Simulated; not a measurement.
A series of calculations on B₁₇P₁₅ and related structures

Part 1: Relaxation

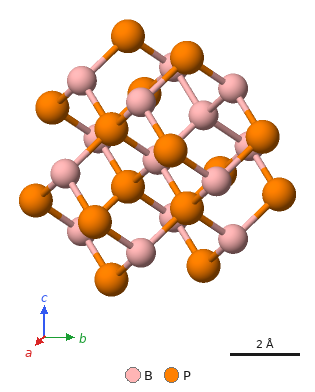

This is the input geometry for a relaxation of a defect cell of composition B17P15. A ball-and-stick model of the atoms within 4.2 Å of the atom that moves most (axes of the conventional cell (2 times the calculation's cell)), seen slightly off an axis. Lengths and directions refer to the drawn axes.

Case: B on a P site (d), charge +0, atoms relaxed at the host's cell.

Computed with DFT PBE, scalar-relativistic, plane waves, PAW.

Input
```yaml
crystal:
  lattice:
    - [-4.5481927936, 4.5481927936, -4.5481927936]
    - [4.5481927936, -4.5481927936, -4.5481927936]
    - [-4.5481927936, -4.5481927936, 4.5481927936]
  atoms:
    - { symbol: B, position: [0.0, 0.25, 0.75] }
    - { symbol: B, position: [0.75, 0.25, 1.0] }
    - { symbol: B, position: [0.5, 0.25, 0.25] }
    - { symbol: B, position: [0.25, 0.0, 0.75] }
    - { symbol: B, position: [0.25, 0.25, 0.5] }
    - { symbol: B, position: [1.0, 1.0, 1.0] }
    - { symbol: B, position: [0.75, 0.0, 0.25] }
    - { symbol: B, position: [0.5, 0.75, 0.75] }
    - { symbol: B, position: [0.5, 0.0, 0.5] }
    - { symbol: B, position: [0.25, 0.75, 1.0] }
    - { symbol: B, position: [0.0, 0.75, 0.25] }
    - { symbol: B, position: [0.75, 0.5, 0.75] }
    - { symbol: B, position: [0.75, 0.75, 0.5] }
    - { symbol: B, position: [0.5, 0.5, 1.0] }
    - { symbol: B, position: [0.25, 0.5, 0.25] }
    - { symbol: B, position: [0.0, 0.5, 0.5] }
    - { symbol: B, position: [0.0, 0.5, 0.75] }
    - { symbol: P, position: [0.75, 0.5, 0.0] }
    - { symbol: P, position: [0.5, 0.5, 0.25] }
    - { symbol: P, position: [0.25, 0.25, 0.75] }
    - { symbol: P, position: [0.25, 0.5, 0.5] }
    - { symbol: P, position: [0.0, 0.25, 0.0] }
    - { symbol: P, position: [0.75, 0.25, 0.25] }
    - { symbol: P, position: [0.5, 0.0, 0.75] }
    - { symbol: P, position: [0.5, 0.25, 0.5] }
    - { symbol: P, position: [0.25, 0.0, 0.0] }
    - { symbol: P, position: [0.0, 0.0, 0.25] }
    - { symbol: P, position: [0.75, 0.75, 0.75] }
    - { symbol: P, position: [0.75, 0.0, 0.5] }
    - { symbol: P, position: [0.5, 0.75, 0.0] }
    - { symbol: P, position: [0.25, 0.75, 0.25] }
    - { symbol: P, position: [0.0, 0.75, 0.5] }
  host:
    lattice:
      - [0.0, 2.2740963968, 2.2740963968]
      - [2.2740963968, 0.0, 2.2740963968]
      - [2.2740963968, 2.2740963968, 0.0]
    atoms:
      - { symbol: B, position: [0.0, 0.0, 0.0] }
      - { symbol: P, position: [0.25, 0.25, 0.25] }
basis:
  ecutwfc: 420
  xc_grid: 2
kpoints:
  mp_grid: { grid: [2, 2, 2], shift: [0.5, 0.5, 0.5] }
hamiltonian:
  xc: pbe
scf:
  occupations: { method: gaussian, width: 0.01 }
output:
  forces: true
  stress: false
  eigenvalues: true
  charged_corrections:
    defect_position: [0.0, 0.5, 0.75]
    epsilon: [[9.2563, 0.0, 0.0], [0.0, 9.2563, 0.0], [0.0, 0.0, 9.2563]]
  write_density: true
  write_potential: true
  elf: true
  volumetric_format: npy
relax:
  adjacent_minimum: "off"
  f_tol: 0.025
  max_steps: 45
```

Launched with:
```bash
dft run input.yaml --threads 4 --pin off --max-ram 6144MiB --backend cpu --events-out ev --progress --plain --runs-dir out
```

Question: What does the optimiser find from here?

Answer: The largest moves, 0.11 Å, are those of B1, B10, B12 and B16. B12 goes along [−1 1 1]. By element the largest moves are B 0.11 Å, P 0.03 Å. The cell doesn't change. Among the contacts that change: B10–B17 1.969 → 1.859 Å, B10–P26 1.969 → 1.989 Å, B11–P27 1.969 → 1.976 Å, B11–P18 1.969 → 1.965 Å. Bond angles that change, for instance: B12–P18–B14 109.5° → 112.1°, P18–B12–P25 109.5° → 106.9°, B17–B12–P18 109.5° → 111.9°. Over 3 accepted moves (4 points after the start) the energy falls by 0.277 eV per cell of the calculation. Largest force component: 0.57 eV/Å at the start, 0.0079 eV/Å at the end. 1 step only repeated the SCF at the same geometry.

History of the run:

```tsv
step	E − E(0), meV/atom	largest force component, eV/Å	note
0	0.00	0.5703	
1	-7.15	0.2758	
2	-8.55	0.0945	
3	-8.66	0.0079	
4	-8.66	0.0079	same geometry, SCF repeated
```

The end point in the same view:

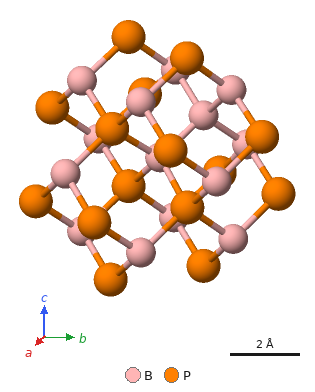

Limits of the set-up: the k-point mesh may be coarse for a cell with partly filled bands; the periodic images lie only 7.9 Å apart, so the values are limited by the cell's size.

Part 2: Relaxation

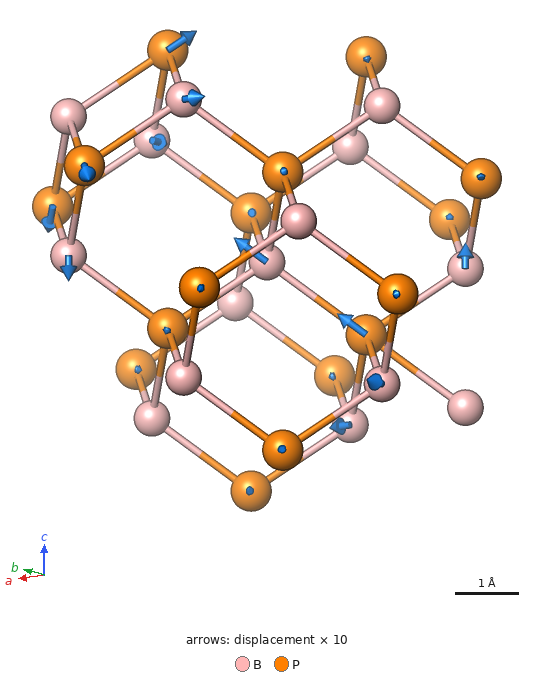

This is a relaxation of a defect cell of composition B₁₇P₁₆. The starting structure is drawn; blue arrows show the displacements, 10 times their true length.

Style: ball-and-stick. Shown: the atoms within 4.2 Å of the atom that moves most (axes of the conventional cell (2 times the calculation's cell)), from a free direction. Lengths and directions refer to the drawn axes.

Case: B interstitial, charge +0, atoms relaxed at the host's cell.

All numbers below come from DFT PBE, scalar-relativistic, plane waves, PAW.

Input
```yaml
crystal:
  lattice:
    - [-4.5481927936, 4.5481927936, -4.5481927936]
    - [4.5481927936, -4.5481927936, -4.5481927936]
    - [-4.5481927936, -4.5481927936, 4.5481927936]
  atoms:
    - { symbol: B, position: [0.0, 0.25, 0.75] }
    - { symbol: B, position: [0.75, 0.25, 1.0] }
    - { symbol: B, position: [0.5, 0.25, 0.25], spin: 0.091 }
    - { symbol: B, position: [0.25, 0.0, 0.75] }
    - { symbol: B, position: [0.25, 0.25, 0.5], spin: 0.091 }
    - { symbol: B, position: [1.0, 1.0, 1.0] }
    - { symbol: B, position: [0.75, 0.0, 0.25] }
    - { symbol: B, position: [0.5, 0.75, 0.75], spin: 0.091 }
    - { symbol: B, position: [0.5, 0.0, 0.5] }
    - { symbol: B, position: [0.25, 0.75, 1.0] }
    - { symbol: B, position: [0.0, 0.75, 0.25] }
    - { symbol: B, position: [0.75, 0.5, 0.75], spin: 0.091 }
    - { symbol: B, position: [0.75, 0.75, 0.5], spin: 0.091 }
    - { symbol: B, position: [0.5, 0.5, 1.0] }
    - { symbol: B, position: [0.25, 0.5, 0.25], spin: 0.091 }
    - { symbol: B, position: [0.0, 0.5, 0.5] }
    - { symbol: P, position: [0.0, 0.5, 0.75] }
    - { symbol: P, position: [0.75, 0.5, 0.0] }
    - { symbol: P, position: [0.5, 0.5, 0.25], spin: 0.091 }
    - { symbol: P, position: [0.25, 0.25, 0.75] }
    - { symbol: P, position: [0.25, 0.5, 0.5], spin: 0.091 }
    - { symbol: P, position: [0.0, 0.25, 0.0] }
    - { symbol: P, position: [0.75, 0.25, 0.25] }
    - { symbol: P, position: [0.5, 0.0, 0.75] }
    - { symbol: P, position: [0.5, 0.25, 0.5], spin: 0.091 }
    - { symbol: P, position: [0.25, 0.0, 0.0] }
    - { symbol: P, position: [0.0, 0.0, 0.25] }
    - { symbol: P, position: [0.75, 0.75, 0.75], spin: 0.091 }
    - { symbol: P, position: [0.75, 0.0, 0.5] }
    - { symbol: P, position: [0.5, 0.75, 0.0] }
    - { symbol: P, position: [0.25, 0.75, 0.25] }
    - { symbol: P, position: [0.0, 0.75, 0.5] }
    - { symbol: B, position: [0.5, 0.5, 0.5], spin: 0.091 }
  host:
    lattice:
      - [0.0, 2.2740963968, 2.2740963968]
      - [2.2740963968, 0.0, 2.2740963968]
      - [2.2740963968, 2.2740963968, 0.0]
    atoms:
      - { symbol: B, position: [0.0, 0.0, 0.0] }
      - { symbol: P, position: [0.25, 0.25, 0.25] }
basis:
  ecutwfc: 420
  xc_grid: 2
kpoints:
  mp_grid: { grid: [2, 2, 2], shift: [0.5, 0.5, 0.5] }
hamiltonian:
  xc: pbe
scf:
  occupations: { method: gaussian, width: 0.01 }
output:
  forces: true
  stress: false
  eigenvalues: true
  populations: true
  charged_corrections:
    defect_position: [0.5, 0.5, 0.5]
    epsilon: [[9.2563, 0.0, 0.0], [0.0, 9.2563, 0.0], [0.0, 0.0, 9.2563]]
  write_density: true
  write_potential: true
  elf: true
  volumetric_format: npy
magnetization:
  spin_polarized: true
relax:
  adjacent_minimum: "off"
  f_tol: 0.025
  max_steps: 45
```

Command:
```bash
dft run input.yaml --threads 4 --pin off --max-ram 6144MiB --backend cpu --events-out ev --progress --plain --runs-dir out
```

Describe the change and its energy.

Over 3 geometry steps the energy falls by 0.309 eV per cell of the calculation. The largest force component goes from 0.71 to 0.0099 eV/Å. The largest moves, 0.067 Å, are those of B6, B9, B14 and B16. B6 goes along [1 1 1]. By element the largest moves are B 0.067 Å, P 0.059 Å. The cell stays as it was. Some distances before and after: P19–B33 1.969 → 2.028 Å, B12–P28 1.969 → 2.014 Å, B12–P17 1.969 → 1.947 Å, B6–P28 1.969 → 1.978 Å. Bond angles that change, for instance: P22–B6–P28 109.5° → 107.4°. The run took 49 s on 4 threads of Arm Neoverse V1 (shared host), peak memory 1 GiB.

Limits of the set-up: the k-point mesh may be coarse for a cell with partly filled bands; the periodic images lie only 7.9 Å apart, so the values are limited by the cell's size.

Part 3: Defect

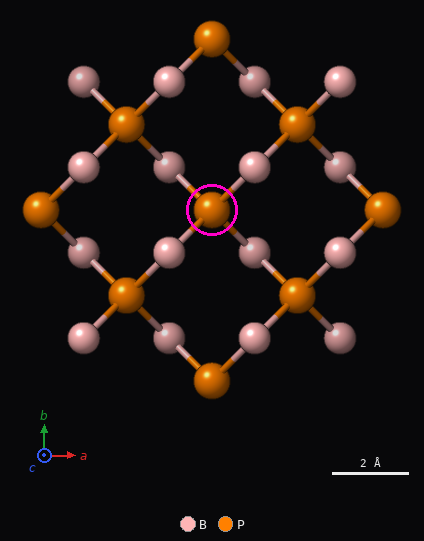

Perfect BP. Style: ball-and-stick. Shown: the atoms within 5.4 Å of one point, in a slice 3.4 Å thick across the line of sight, along the c axis.

Level of theory: DFT PBE, scalar-relativistic, plane waves, PAW. Set-up: plane-wave cutoff 420 eV; k-point mesh 2 × 2 × 2; occupations gaussian; smearing width 0.01 eV; mesh shifted by (0.5, 0.5, 0.5); no spin polarisation. The cell is small and the k-mesh coarse, so the numbers are rough. A uniform background neutralises the charged cell. The axes drawn are those of the host's conventional cell.

A phosphorus atom is replaced by boron at the ringed place, in charge state −2. The supercell has 32 sites, and the atoms are relaxed at the host's cell.

Question: Predict the relaxed surroundings of the defect.

Answer: In the host the P atom has 4 B at 1.97 Å; the B atom ends with 4 B at 1.82 Å. Of the host's atoms, a boron atom moves furthest from its site, by 0.15 Å.

The relaxed defect, seen from the same direction:

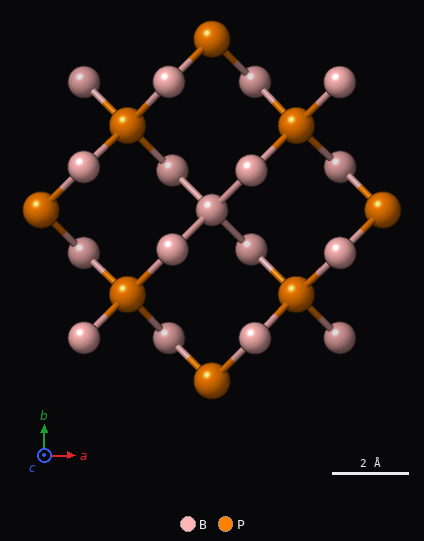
